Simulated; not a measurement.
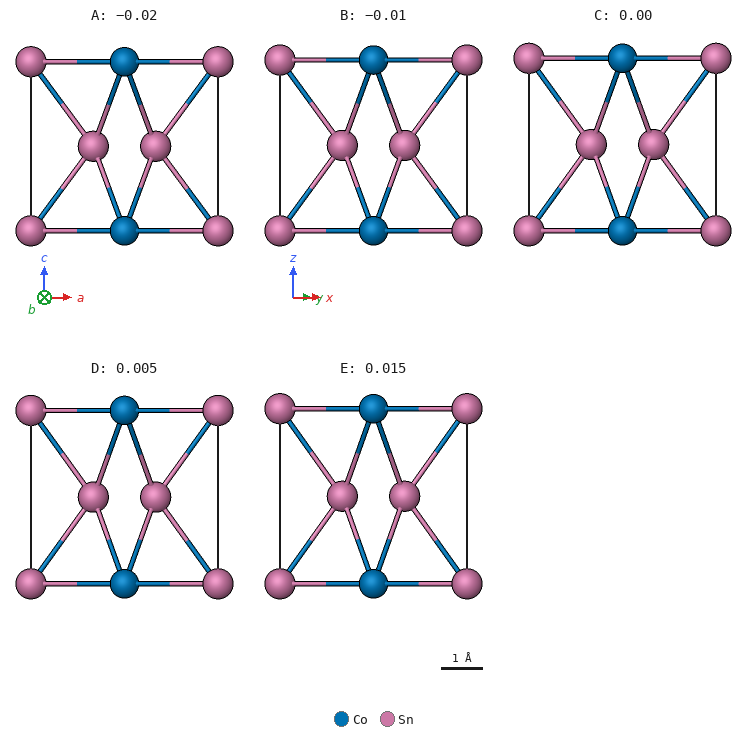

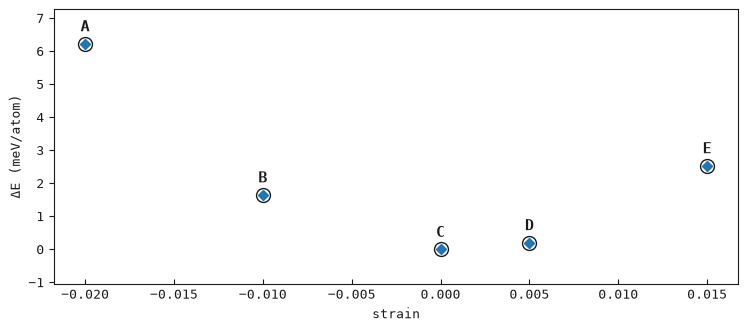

A scan of crystalline CoSn (P6/mmm): the cell is strained along z alone, with the atoms kept at their fractional coordinates. x, y and z are the Cartesian axes of the input. The lettered frames are marked on the plot. Style: ball-and-stick. Shown: the cell of the calculation, along the b axis.

These are results of an electronic-structure code, DFT PBE, scalar-relativistic, plane waves, PAW, not measurements. Settings: plane-wave cutoff 420 eV; k-point mesh 12 × 12 × 12; occupations gaussian; smearing width 0.15 eV; no spin polarisation. Energies (free energies at the smearing named) are counted from the relaxed crystal.

Question: Describe the profile.

Answer: Of the computed points the lowest is at the strain 0.00, 0.00 meV/atom. The end points stand at 6.23 meV/atom (−0.02) and 2.53 meV/atom (0.015). The curvature at zero strain, (1/V) d²E/dε², is about 250 GPa; it is C₃₃ with clamped ions. The distortion keeps the space group P6/mmm. At the strain −0.02 the cell of the drawing goes c 4.230 → 4.146 Å.

Timing: 5 of the runs behind this (PBE single point; inputs of 6 atoms) needed 84 to 94 s of wall time each (median 88 s), on one thread of Intel Xeon at 2.5 GHz (Skylake/Cascade Lake). The hosts were shared, so the times are rough. The program was a development build.
